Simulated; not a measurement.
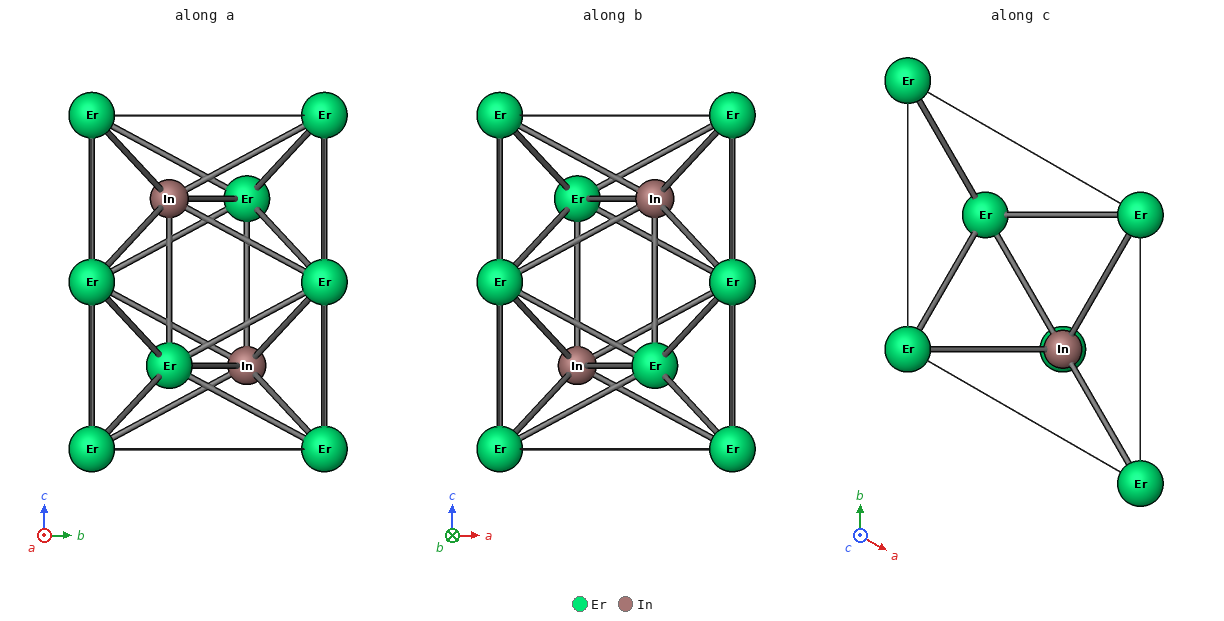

The image is a ball-and-stick drawing of a crystal, viewed along the a axis, along the b axis and along the c axis. Thin lines show the conventional unit cell, with boundary atoms drawn in all their periodic places.

Cell parameters: a = 5.295 Å, b = 5.295 Å, c = 6.580 Å, α = 90.00°, β = 90.00°, γ = 120.00°.

The composition is Er₂In.

Q: Name the space group.

A: P6_3/mmc (No. 194), with Er on 2a, Er on 2d and In on 2c.

Q: Give the prototype.

A: Ni₂In type.

Q: What is the topology of the bonding, in broad terms?

A: The bonds build a three-dimensional framework.

The structure was taken from a structure as deposited in the Crystallography Open Database. Earlier steps of the study may have refined or changed the cell and positions. It was set up as input for a calculation with the program.

Run time: the run behind this (6 atoms in its input) was stopped at its time limit after 40 min of wall time on 2 threads (processor not recorded). The program was a development build.
